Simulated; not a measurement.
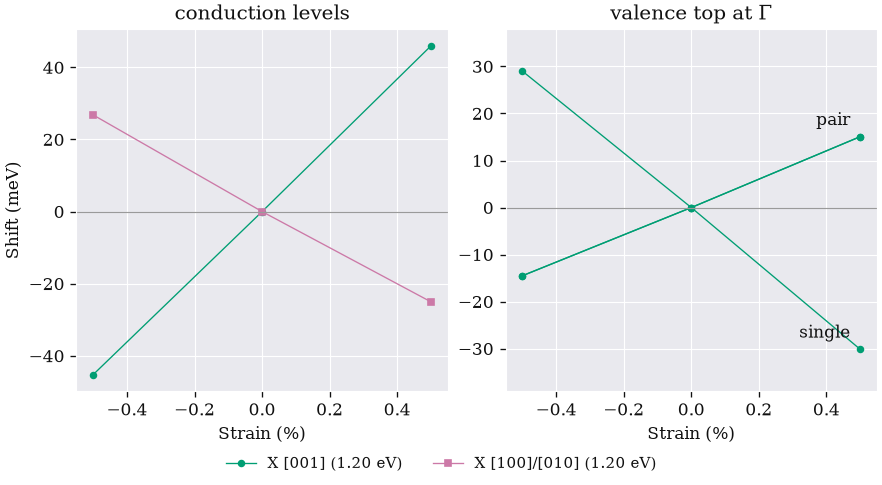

Shifts of the lowest conduction level at the points named, against the centre of the valence top at Γ (unstrained energies in the legend), and the splitting of that top about its centre. Directions are on the cubic axes. The lowest empty level at Γ is degenerate or close to the next one, and isn't followed.

System: antifluorite-type Be2C, space group Fm-3m, 3 atoms in the primitive cell, in a cell relaxed beforehand; cubic a = 4.268 Å. Here the cell is stretched along z by ±0.5 %, with x and y held, and the atoms are carried along without relaxing. Method: LDA, built-in PAW set, no spin polarisation, no spin-orbit coupling, 10×10×10 k mesh, 420 eV cutoff, fixed occupations.

Question: How fast does each conduction level move?

Answer: For each 1 % of strain: +91 meV at X [001] and −52 meV at X [100]/[010].

Question: What shear deformation potential follows for the X valleys?

Answer: For the X valleys E[001] − E[100] = Ξu (εzz − εxx), and the splitting is +143 meV for 1 %, so Ξu = 14.3 eV.

Question: How does the valence top split?

Answer: The threefold valence top splits at 89 meV for each 1 % of strain; under tension the single level lies below the pair. With E(single) − E(pair) = 3b (εzz − εxx), b = −2.96 eV.

The PAW data sets were made with another functional. LDA, GGA and most meta-GGA functionals understate gaps. Spin-orbit coupling, left out here, splits this threefold top even without strain.

Cost: 3 timed runs behind this (inputs of 3 atoms) took 0.45 to 0.84 s of wall time each, on 2 threads of Intel Xeon Platinum 8488C (Sapphire Rapids). Launch command: `dft run input.yaml --threads 2 --pin off --max-ram 6144MiB --backend cpu --events-out ev --progress --plain --runs-dir out`. The hosts were shared with other jobs. The program was a development build.
